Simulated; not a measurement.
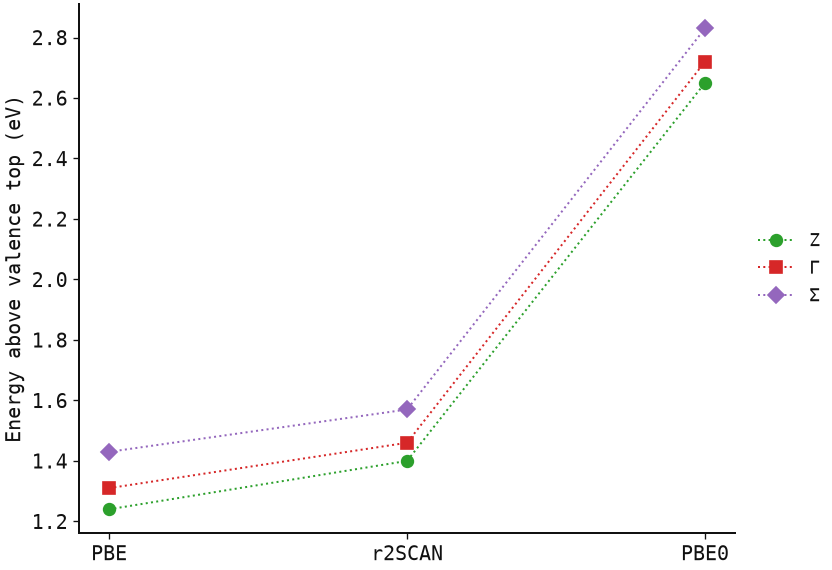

Lowest conduction level at each named k point, counted from the valence-band top at X, by several methods on one cell of Cu₂WSe₄, space group I-42m (No. 121), 7 atoms in the primitive cell, relaxed with r2SCAN+rVV10; a = 5.517 Å, c = 10.790 Å (tetragonal axes). All runs are without spin-orbit coupling and carry no moments. In reduced coordinates of the cell that was run, Z is (0.5, 0.5, −0.5), Σ is (0.315, −0.315, 0.315) and X is (0.5, −0.5, 0).

| method | program | Z (eV) | Γ (eV) | Σ (eV) |
| --- | --- | --- | --- | --- |
| PBE | unnamed code | 1.24 | 1.31 | 1.43 |
| r2SCAN | unnamed code | 1.40 | 1.46 | 1.57 |
| PBE0 | unnamed code | 2.65 | 2.72 | 2.83 |

### What does HSE06 give? It was run as: HSE06, built-in PAW set, 4×4×4 k mesh, 420 eV cutoff, fixed occupations.

HSE06 screens off the long-range part of PBE0's exact exchange, so it lies between PBE and PBE0, here 0.69 eV under PBE0 at Z. HSE06 gives 1.96 eV at Z, 2.02 eV at Γ and 2.14 eV at Σ, which is +0.72 eV from PBE at Z.

### Does HSE06 shift these levels rigidly from PBE?

The shifts are +0.72 eV at Z, +0.71 eV at Γ and +0.71 eV at Σ, and at points that aren't plotted +0.72 eV (X), +0.70 eV (N), +0.76 eV (P) and +0.74 eV (Y): over the named points that both runs hold, a spread of 0.06 eV on a mean of 0.72 eV, so one shift describes them well.

### How do the methods rank at Z?

From low to high: PBE 1.24, r2SCAN 1.40, HSE06 1.96, PBE0 2.65 eV.

Settings. PBE: built-in PAW set, 6×6×6 k mesh, 420 eV cutoff, Fermi-Dirac smearing of 0.02 eV. r2SCAN: built-in PAW set, 6×6×6 k mesh, 500 eV cutoff, fixed occupations. PBE0: built-in PAW set, 4×4×4 k mesh, 420 eV cutoff, fixed occupations.

Spin-orbit coupling is left out, which matters for W and Se. The cell comes from a database of computed structures, and whether it is the stable form of this composition wasn't checked. r2SCAN, HSE06 and PBE0: the PAW data sets were made with another functional. LDA, GGA and most meta-GGA functionals understate gaps. HSE06 and PBE0: the k mesh is thin for exact exchange. In reduced coordinates of the cell that was run, X is (0.5, −0.5, 0), N is (0.5, 0, 0), P is (0.75, −0.25, −0.25) and Y is (0.5, −0.5, 0.131).

Wall times with 7 atoms in the input: PBE band structure, 26 s; r2SCAN single point, 27 s; HSE06 single point, 4.3 min; PBE0 single point, 4.3 min. They ran on 4 threads of Arm Neoverse V1. Launch command: `dft run input.yaml --threads 4 --pin off --max-ram 5529MiB --backend cpu --events-out ev --progress --plain --runs-dir out`. Each time covers all that its run computed. The hosts were shared with other jobs. The program was a development build.
